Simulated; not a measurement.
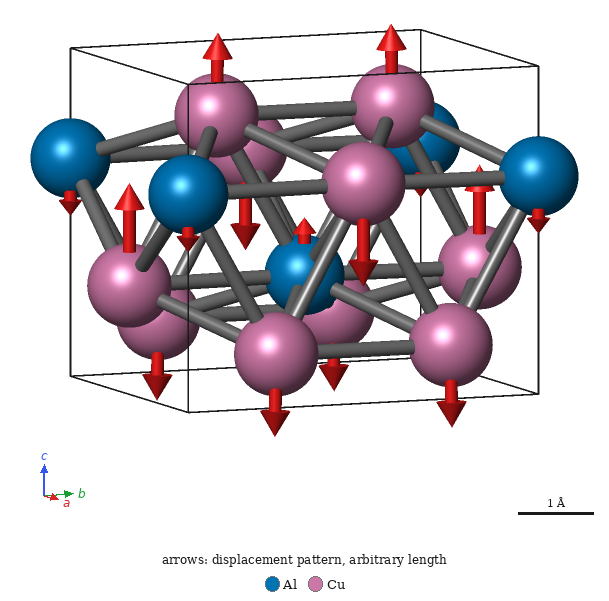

Phonons of crystalline AlCu$_{3}$, at the zone centre. The optical levels lie at 122, 132, 140, 140, 142, 147, 179, 179, 182, 184, 194, 196, 202, 211, 225, 296, 299, 302, 305, 313, 325 cm⁻¹. One mode is drawn. The red arrows are the displacements of the atoms (eigenvector over the root of the mass), of arbitrary overall length and sign. The picture is a ball-and-stick view of the cell of the calculation, seen slightly off an axis.

These are results of DFT LDA, scalar-relativistic, plane waves, PAW, not measurements. Settings: plane-wave cutoff 420 eV; k-point mesh 8 × 8 × 8; occupations fermi dirac; smearing width 0.15 eV; no spin polarisation.

The frequencies depend somewhat on the k-mesh and the smearing.

> Which of these frequencies is the drawn mode's?

The level at 132 cm⁻¹. This is the A_g mode, optical level 2 of 21, counted from below, Raman-active by symmetry. All motion is along c; atoms of one kind move against one another, with no net shift of any sublattice; the kinetic energy is shared as Cu 97 %, Al 3 %.

The LDA phonon run behind this needed 8.3 min on 4 threads of Intel Xeon at 2.7 GHz, with a peak memory of 3.5 GiB. Command: `dft run input.yaml --threads 4 --pin off --max-ram 12288MiB --backend cpu --events-out ev --progress --plain --runs-dir out`. The host was shared, and the program was a development build.
